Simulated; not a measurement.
# SnO: geometry relaxation (part 1 of 3)

The run: geometry relaxation of SnO (slab, 8 atoms in the cell). Method and program: DFT PBE+D3(BJ), scalar-relativistic, plane waves, PAW, PAW set soft_1, no spin polarisation.

The structure derives from an entry of the Crystallography Open Database. The input holds or restrains some coordinates. Figures and captions count atoms from 1; the log counts them from 0 in places.

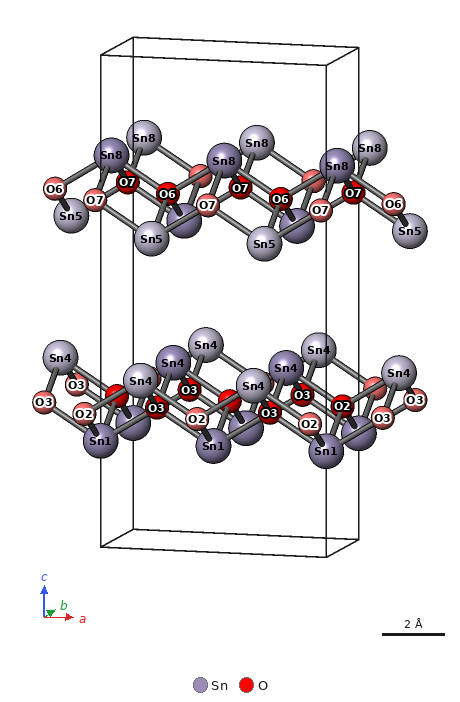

**Figure 1.** The starting structure (ball-and-stick view of the 2 × 1 repeat of the cell, with the vacuum cut short, seen slightly off an axis; neighbours outside the cell are drawn fainter; atoms are numbered from 1 in the order of the input). An atom can appear more than once, as a periodic image. Near neighbours in the periodic cell (some may lie outside the picture): Sn has 4 O at 2.25 Å; O has 4 Sn at 2.25 Å.

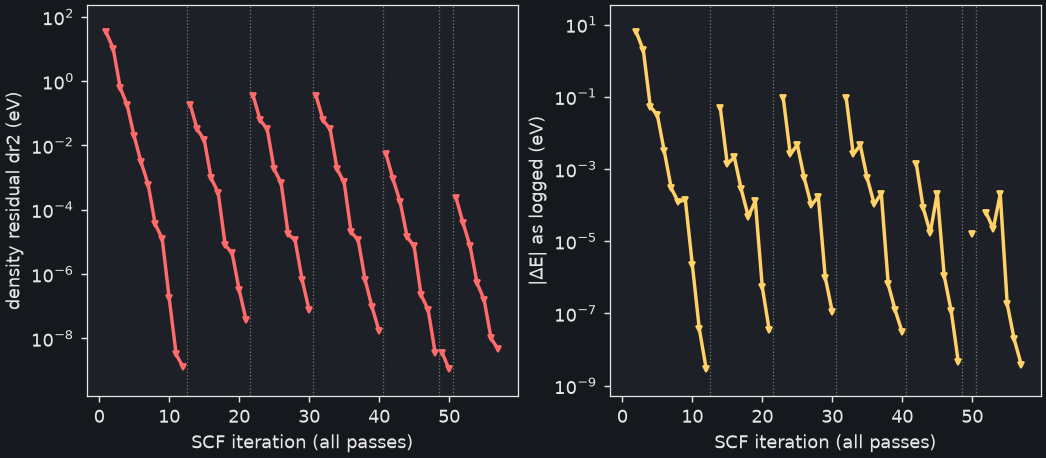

**Figure 2.** Convergence of the self-consistent field: density residual dr2 and size of the energy change against the SCF iteration. The dotted lines part the SCF passes of the relaxation: geometry steps, rejected trials and re-solves on a re-selected basis. The 7 passes take 2 to 12 iterations each, 57 in all.

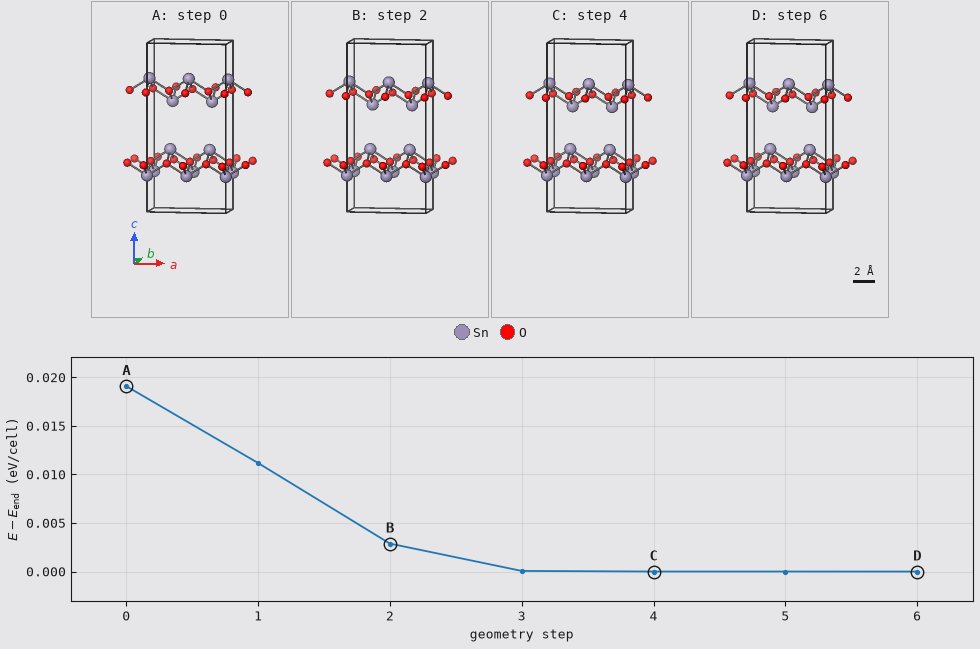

**Figure 3.** Frames of the restrained relaxation (ball-and-stick view of the 2 × 1 repeat of the cell, with the vacuum cut short, with bonded neighbours outside it, seen slightly off an axis) above the curves, on which the letters mark them (the first geometry is step 0 here and step 1 in the log).

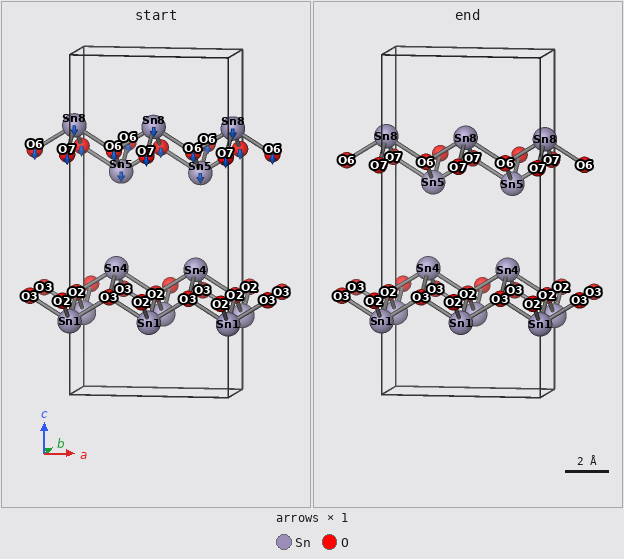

**Figure 4.** Before (left) and after (right) the restrained relaxation, at one scale (ball-and-stick view of the 2 × 1 repeat of the cell, with the vacuum cut short, with bonded neighbours outside it, seen slightly off an axis). The blue arrows give the displacements, at true length. Over 6 geometry steps the energy falls by 19.1 meV per cell of the calculation. The largest force component left free by the constraints goes from 0.046 to 0.00024 eV/Å. The largest moves, 0.52 Å, are those of Sn5, O6, O7 and Sn8. By element the largest moves are Sn 0.52 Å, O 0.52 Å. The lattice vectors keep their values. (Atoms are counted from 1 in the order of the input.)

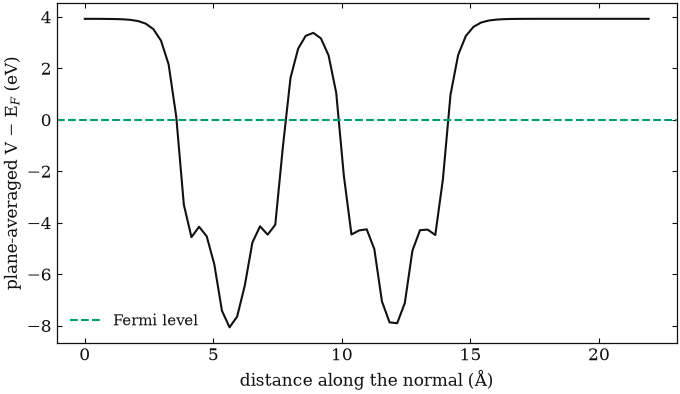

**Figure 5.** Plane average of the electrostatic potential energy of an electron across the cell, from the Fermi level. The vacuum level lies 3.93 eV above the Fermi level.

These pictures come from the run below.

## Input file
```yaml
crystal:
  lattice:
    - [3.8201526697, 0.0002954396, 0.0]
    - [-0.0003145245, 3.8201526682, 0.0]
    - [0.0, 0.0, 22.2260755522]
  atoms:
    - { symbol: Sn, position: [0.9999453086, 0.9999453086, 0.2024648926] }
    - { symbol: O, position: [0.9999461247, 0.4999461247, 0.2556005705] }
    - { symbol: O, position: [0.4999461247, 0.9999461247, 0.2556005705] }
    - { symbol: Sn, position: [0.4999453086, 0.4999453086, 0.3087413331] }
    - { symbol: Sn, position: [0.4999453086, 0.8332786419, 0.5103754426] }
    - { symbol: O, position: [0.4999444925, 1.3332778258, 0.5635165584] }
    - { symbol: O, position: [0.9999444925, 0.8332778258, 0.5635165584] }
    - { symbol: Sn, position: [0.9999453086, 1.3332786419, 0.6166496606] }
basis:
  ecutwfc: 420
kpoints:
  mp_grid: { grid: [7, 7, 1] }
hamiltonian:
  xc: pbe
  pseudopotentials: { kind: paw, paw: { folder: soft_1 } }
  dispersion: d3bj
scf:
  occupations: { method: gaussian, width: 0.05 }
output:
  forces: true
  eigenvalues: true
relax:
  adjacent_minimum: "off"
  f_tol: 0.003
  max_steps: 20
  constraints: [{ site: 0 }, { sites: [1, 2, 3, 4, 5, 6, 7], fix: xy }]
efield:
  axis: 3
  dipole_correction: true
  ramp_width: 0.04
```

Launch command:
```bash
dft run input.yaml --threads 1 --pin off --max-ram 3072MiB --backend cpu --events-out ev --progress --plain --runs-dir out
```

## Output
```
Warning: the atoms were moved onto the symmetric positions of the space group found under crystal.symmetry.tolerance 1.0e-5 (fractional; no operation is sought that the atoms, as they stand in a round, miss by more than twice it, and no atom is moved by as much as it), and the run uses the moved positions. Before a round's move an operation carried an atom to 6.24e-6 Å from where it should land, the largest such distance. Atom 1 (counting from 0) moved farthest, by 3.12e-6 Å; the longest move in fractions of the cell, of whichever atom, is 0.08 of the tolerance, in 1 round. To run the atoms as typed, lower crystal.symmetry.tolerance until the operations that they miss are no longer found, or set crystal.symmetry.detect: false (a key that needs symmetry detection or time reversal refuses this as the deck is read). The positions used, in the order of the run's atom list: position: [0.9999453086, 0.9999453086, 0.2024648926]; position: [0.9999453086, 0.4999461247, 0.2556005705]; position: [0.49994530859999997, 0.9999461247, 0.2556005705]; position: [0.4999453086, 0.4999453086, 0.3087413331]; position: [0.4999453086, 0.8332786419, 0.5103754426]; position: [0.49994530859999997, 1.3332778258, 0.5635165584]; position: [0.9999453086, 0.8332778258, 0.5635165584]; position: [0.9999453086, 1.3332786419, 0.6166496606]; The lattice was moved too: crystal.lattice misses the space group found at crystal.symmetry.tolerance 1.0e-5 in a digit that the deck types, which is why this is a warning: making the lattice exact moves one of its numbers by a whole unit of that number's last typed decimal, or more. The operation that it misses by the most changes a squared length by the fraction 9.99e-6. The run uses the lattice that is a stretch of the typed one, with no rotation, onto the one that keeps every operation to a double's rounding (on a very oblique basis the stretch itself rounds by more); the deck's lattice vector that moved farthest moved by 9.54e-6 Å. To run the lattice as typed, set crystal.symmetry.tolerance under 9.99e-6, the least fraction by which an operation that the lattice misses changes a squared length (the same key also sets how far an atom may lie from its image, so lowering it can lose operations that the atoms keep only within it), or set crystal.symmetry.detect: false, as for the atoms. crystal.lattice made exact, in Å and degrees: [[3.8201526689500964, 0.00030498204999997814, 0.0], [-0.00030498205000186574, 3.82015266897374, 0.0], [0.0, 0.0, 22.2260755522]]. Pasted over the deck's crystal.lattice, beside positions in fractional coordinates, it runs the same cell (given as lengths and angles, that cell in the form's own orientation, a rigid turn of the misfit's size from the one run here, for which a checkpoint.post_process_only pass over this run's state can be refused: where this run relaxes nothing, give such a pass this deck's own crystal.lattice, as typed; behind a relaxation, as crystal.lattice, the state's own cell, identity.cell in its checkpoint.json), and a matrix so pasted ends this notice, except on a very skew basis of the lattice, where the rounding of the pasted numbers themselves can read as a misfit: the cell is then moved again, and that move is told again. The lattice as run is in this notice's lattice.as_run_ang field (Run.prep()["deck_notices"] in Python, the deck_notice line of an events file, deck_notices of dft run --dry-run=json, or deck_notices in record.json in the deck's checkpoint.write directory).
Engine: dft, aarch64-unknown-linux-gnu
Pseudopotentials: kind: paw
Pseudopotential: Sn, paw, valence charge 14, recommended cutoff 420 eV (normal), [file]
Pseudopotential: O, paw, valence charge 6, recommended cutoff 420 eV (normal), [file]
Functional definition: PBE
  parameter kappa = 0.804
  parameter beta = 0.06672455060314922
  exchange = pbe_x(kappa = kappa, mu = beta*pi^2/3)
  correlation = pbe_c(beta = beta)
Crystal: 8 atoms, lattice volume = 324.358 Å³
Basis set: ecut = 420 eV, 6355 PW (Γ), exchange–correlation on 54×54×300 points (8 copies of the dense FFT grid, shifted against one another)
Bands: 48, of which v1, the nominal top of the filled ones, is band 40 counted from 1 (39 counted from 0)
Symmetry: 2 space group operations
k-points: 16 of 49 (time reversal used)
Non-local potential: Sn, projectors of the file, l = 0: 2, l = 1: 2, l = 2: 2, l = 3: 1
Non-local potential: O, projectors of the file, l = 0: 2, l = 1: 2, l = 2: 1
PAW form: soft (Blöchl's): semilocal exchange-correlation on the pseudo side does not see the compensation charge
PAW one-centre angular grid: Sn, 590 points (default); XC on 64 Gauss nodes
PAW one-centre angular grid: O, 110 points (default); XC on 64 Gauss nodes
Initial density: superposition of atomic densities (neutral atoms: chi_scale 0, normalization atom)
Initial wavefunctions: pseudopotential atomic-orbital guess
Functional: x = pbe(κ = 0.804, μ = 0.2195149727645171), c = pbe(β = 0.06672455060314922)
SCF iter   1: F=—  HF=-26376.217135 eV  |F-HF|=—  |Δ(HF+E_count)|=         —  Δρ=9.27e-2  dr2=3.31e1  ethr=3.10e-3  p=0.000 e·Å  D=1.16e-7 V/Å  ΔV_dip=-0.00 eV  dr2_dipole=1.23e-7  V_vac-E_F(+/−)=5.72/5.72 eV  ⟨swp⟩=7.0  Hψ=2927  notcnv=0
efield: sawtooth ramp at fractional position 0.8896 (placed from the atoms, in the widest stretch of the axis that holds none; the zero of the levels goes with the place), width 0.0400; the density the first Hamiltonian is built on has a dipole p = 0.000 e·Å; the dipole correction subtracts the counter field D = 1.16e-7 V/Å, which shifts the + side's vacuum level by -0.00 eV against the − side's; the planar-averaged density in the ramp window peaks in size at 4.4e-6 e/Å³
preconditioner: auto → Resta (q_TF=auto, 2.161 Å⁻¹)  ε∞=2.0  [insulator: Δε(μ)=3.457 eV  Ē_g=18.174 eV  σ=0.050 eV  W_gap=1.00  n_scr=50 (ndim 8)  ℏωp=18.4 eV  f_vac=0.457  D(μ)=0.00/eV (n_scr^D=0)  ε∞_Penn≈2.0  vacuum switching on, ρ_ref=2.4e-2 e/Å³]
SCF iter   2: F=—  HF=-26370.120151 eV  |F-HF|=—  |Δ(HF+E_count)|=    6.10e0  Δρ=6.54e-2  dr2=1.03e1  ethr=3.10e-3  p=-0.000 e·Å  D=-1.29e-4 V/Å  ΔV_dip=0.00 eV  dr2_dipole=3.72e-7  V_vac-E_F(+/−)=3.14/3.13 eV  ⟨swp⟩=4.9  Hψ=2068  notcnv=0  defer=48
SCF iter   3: F=—  HF=-26368.181259 eV  |F-HF|=—  |Δ(HF+E_count)|=    1.94e0  Δρ=1.43e-2  dr2=6.19e-1  ethr=3.10e-3  p=-0.000 e·Å  D=-1.41e-5 V/Å  ΔV_dip=0.00 eV  dr2_dipole=4.83e-11  V_vac-E_F(+/−)=4.17/4.17 eV  ⟨swp⟩=3.0  Hψ=1371  notcnv=0  defer=50
SCF iter   4: F=—  HF=-26368.128202 eV  |F-HF|=—  |Δ(HF+E_count)|=   5.31e-2  Δρ=5.74e-3  dr2=1.80e-1  ethr=7.74e-4  p=-0.000 e·Å  D=-5.33e-5 V/Å  ΔV_dip=0.00 eV  dr2_dipole=5.37e-8  V_vac-E_F(+/−)=3.57/3.57 eV  ⟨swp⟩=2.9  Hψ=1206  notcnv=0  defer=48
SCF iter   5: F=—  HF=-26368.096727 eV  |F-HF|=—  |Δ(HF+E_count)|=   3.15e-2  Δρ=1.90e-3  dr2=1.91e-2  ethr=2.25e-4  p=0.000 e·Å  D=3.85e-6 V/Å  ΔV_dip=-0.00 eV  dr2_dipole=5.56e-9  V_vac-E_F(+/−)=3.83/3.83 eV  ⟨swp⟩=2.7  Hψ=981  notcnv=0  defer=48
SCF iter   6: F=—  HF=-26368.093673 eV  |F-HF|=—  |Δ(HF+E_count)|=   3.05e-3  Δρ=3.66e-4  dr2=2.94e-3  ethr=2.39e-5  p=-0.000 e·Å  D=-4.98e-5 V/Å  ΔV_dip=0.00 eV  dr2_dipole=2.81e-8  V_vac-E_F(+/−)=3.83/3.83 eV  ⟨swp⟩=2.4  Hψ=1075  notcnv=0  defer=48
SCF iter   7: F=—  HF=-26368.093382 eV  |F-HF|=—  |Δ(HF+E_count)|=   2.91e-4  Δρ=3.41e-4  dr2=6.06e-4  ethr=3.67e-6  p=-0.000 e·Å  D=-1.17e-5 V/Å  ΔV_dip=0.00 eV  dr2_dipole=3.36e-10  V_vac-E_F(+/−)=3.89/3.89 eV  ⟨swp⟩=2.3  Hψ=1095  notcnv=0  defer=48
SCF iter   8: F=—  HF=-26368.093261 eV  |F-HF|=—  |Δ(HF+E_count)|=   1.21e-4  Δρ=9.38e-5  dr2=3.55e-5  ethr=7.58e-7  p=-0.000 e·Å  D=-1.95e-5 V/Å  ΔV_dip=0.00 eV  dr2_dipole=5.07e-10  V_vac-E_F(+/−)=3.88/3.88 eV  ⟨swp⟩=2.0  Hψ=979  notcnv=0  defer=48
SCF iter   9: F=—  HF=-26368.093119 eV  |F-HF|=—  |Δ(HF+E_count)|=   1.42e-4  Δρ=5.70e-5  dr2=1.27e-5  ethr=4.44e-8  p=-0.000 e·Å  D=-1.38e-5 V/Å  ΔV_dip=0.00 eV  dr2_dipole=7.29e-11  V_vac-E_F(+/−)=3.88/3.88 eV  ⟨swp⟩=2.1  Hψ=1169  notcnv=0  defer=48
iter 10 did not close the SCF: its close was put off until two iterations running show no level that it waits for move by more than its bar (scf_convergence_deferred on its scf_iter line)
SCF iter  10: F=-26368.093116 eV  HF=-26368.093116 eV  |F-HF|=4.98e-8  |Δ(HF+E_count)|=   2.25e-6  Δρ=7.34e-6  dr2=1.77e-7  ethr=2.81e-10  p=-0.000 e·Å  D=-1.49e-5 V/Å  ΔV_dip=0.00 eV  dr2_dipole=6.38e-12  V_vac-E_F(+/−)=3.88/3.88 eV  ⟨swp⟩=14.8  Hψ=4838  notcnv=0
iter 11 did not close the SCF: its close was put off until two iterations running show no level that it waits for move by more than its bar (scf_convergence_deferred on its scf_iter line)
SCF iter  11: F=-26368.093116 eV  HF=-26368.093116 eV  |F-HF|=1.48e-9  |Δ(HF+E_count)|=   3.71e-8  Δρ=1.14e-6  dr2=3.14e-9  ethr=2.21e-10  p=-0.000 e·Å  D=-1.60e-5 V/Å  ΔV_dip=0.00 eV  dr2_dipole=1.41e-11  V_vac-E_F(+/−)=3.88/3.88 eV  ⟨swp⟩=3.6  Hψ=2885  notcnv=0
SCF iter  12: F=-26368.093116 eV  HF=-26368.093116 eV  |F-HF|=7.86e-10  |Δ(HF+E_count)|=   2.83e-9  Δρ=6.07e-7  dr2=1.26e-9  ethr=3.92e-12  p=-0.000 e·Å  D=-1.40e-5 V/Å  ΔV_dip=0.00 eV  dr2_dipole=4.48e-11  V_vac-E_F(+/−)=3.88/3.88 eV  ⟨swp⟩=1.7  Hψ=2210  notcnv=0
SCF 1 converged in 12 iterations: F = -26368.093116 eV  dr2 = 1.26e-9
  greatest PAW one-centre occupation: 0.993 electrons in one spin orbital (limit 2), on the Sn atom at site 3 (counted from 0), in its partial waves of l = 2
```

Timing: the PBE+D3(BJ) relaxation behind this (8 atoms in its input) took 3.2 min of wall time on one thread of Arm Neoverse V1, with a peak memory of 0.57 GiB. The host was shared, so the time is rough. The program was a development build.
